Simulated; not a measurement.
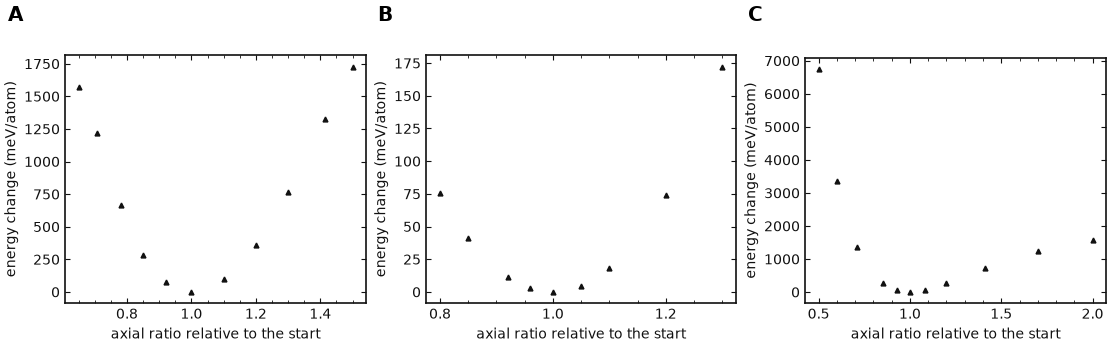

Each panel shows the energy change against relative axial ratio for one of these solids: Si, Fd-3m (No. 227), 20.2 Å³/atom, path trigonal; SiO₂, I-42d (No. 122), 14.9 Å³/atom, path tetragonal; ZrO₂, Fm-3m (No. 225), 11.0 Å³/atom, path tetragonal.

How it was computed, with an electronic-structure code: deformation of a crystal at fixed volume, lengths along the axis scaled against those across it, fractional coordinates fixed, by plane-wave density functional theory with PAW datasets, free energies less that of the undisturbed cell, pressure positive in compression; scalar-relativistic. Level: r2SCAN, no spin polarisation.

**Match the panels to the solids.**

A is ZrO₂ (energy change from 0 meV/atom to 1727 meV/atom); B is SiO₂ (energy change from 0 meV/atom to 172 meV/atom); C is Si (energy change from 0 meV/atom to 6737 meV/atom).

For Si, limits of the calculation: atoms far too close at some points of the scan; gap closes along the scan on a mesh chosen for the insulator.

For SiO₂, limits of the calculation: the atomic fractions, and in a volume scan the shape, are frozen while scaling, which makes layered, chain and framework solids too stiff.

For ZrO₂, limits of the calculation: gap closes along the scan on a mesh chosen for the insulator.

Cost: 31 of the runs behind this (r2SCAN single point; inputs of 2 to 6 atoms) needed 2.8 to 64 s of wall time each (median 9.6 s), on one thread of Intel Xeon at 2.5 GHz (Skylake/Cascade Lake) or Intel Xeon at 2.7 GHz. The hosts were shared, so the times are rough. The program was a development build.
